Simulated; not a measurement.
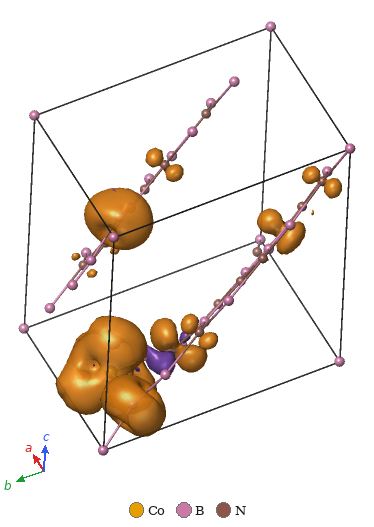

Figure. CoB₁₅N₁₆ (cell with a defect). Isosurfaces of the spin density at +0.015 (orange) and −0.015 e/Å³ (purple), seen at an oblique angle. Sticks mark near contacts.

Spin-polarised.

These are results of an electronic-structure code, DFT PBE+D3(BJ), scalar-relativistic, plane waves, PAW, not measurements.

In a PAW calculation such maps are meaningful between the atoms, not at the nuclei.

```cif
data_structure
_symmetry_space_group_name_H-M 'P 1'
_symmetry_Int_Tables_number 1
_cell_length_a 6.6598
_cell_length_b 6.6598
_cell_length_c 6.6598
_cell_angle_alpha 97.634
_cell_angle_beta 97.634
_cell_angle_gamma 97.634
_cell_volume 286.74
loop_
_atom_site_label
_atom_site_type_symbol
_atom_site_fract_x
_atom_site_fract_y
_atom_site_fract_z
_atom_site_occupancy
Co1 Co 0.35505 0.85398 0.10530 1
B1 B 0.50309 0.49930 0.00101 1
B2 B 0.74255 0.24177 0.99171 1
B3 B 0.99808 0.75016 0.25364 1
B4 B 0.99969 0.00181 0.00246 1
B5 B 0.25076 0.49930 0.25334 1
B6 B 0.49049 0.24393 0.24074 1
B7 B 0.74132 0.73919 0.49157 1
B8 B 0.74277 0.98877 0.23970 1
B9 B 0.99533 0.49415 0.49606 1
B10 B 0.24146 0.24177 0.49280 1
B11 B 0.50338 0.75016 0.74833 1
B12 B 0.48945 0.98877 0.49302 1
B13 B 0.74581 0.49415 0.74559 1
B14 B 0.99622 0.24451 0.74647 1
B15 B 0.25221 0.00181 0.74994 1
N1 N 0.56569 0.06551 0.31594 1
N2 N 0.82245 0.82392 0.32663 1
N3 N 0.08218 0.58170 0.33449 1
N4 N 0.32593 0.07645 0.57433 1
N5 N 0.32598 0.32410 0.32744 1
N6 N 0.57638 0.82392 0.57270 1
N7 N 0.82590 0.57453 0.57615 1
N8 N 0.08374 0.08290 0.83399 1
N9 N 0.07655 0.32553 0.57725 1
N10 N 0.35589 0.85295 0.83398 1
N11 N 0.58424 0.58170 0.83243 1
N12 N 0.82408 0.07645 0.07618 1
N13 N 0.82700 0.32553 0.82680 1
N14 N 0.08372 0.85295 0.10614 1
N15 N 0.35400 0.58436 0.10426 1
N16 N 0.57719 0.32410 0.07623 1
```

Question: Which atoms carry the moments, and with what signs?

Answer: The spin density sits on Co: +1.3 μB in one cell of 32 atoms, with smaller moments on other sites: N (up to +0.06 μB): a single local moment. The cell of the calculation (32 atoms) carries 2.0 μB of net spin moment.

Time and hardware: the PBE+D3(BJ) relaxation behind this (32 atoms in its input) took 1.9 min on 4 threads of Arm Neoverse V2, with a peak memory of 0.94 GiB. The command was `dft run input.yaml --threads 4 --pin off --max-ram 10240MiB --backend cpu --events-out ev --progress --plain --runs-dir out`. The host was shared, and the program was a development build.
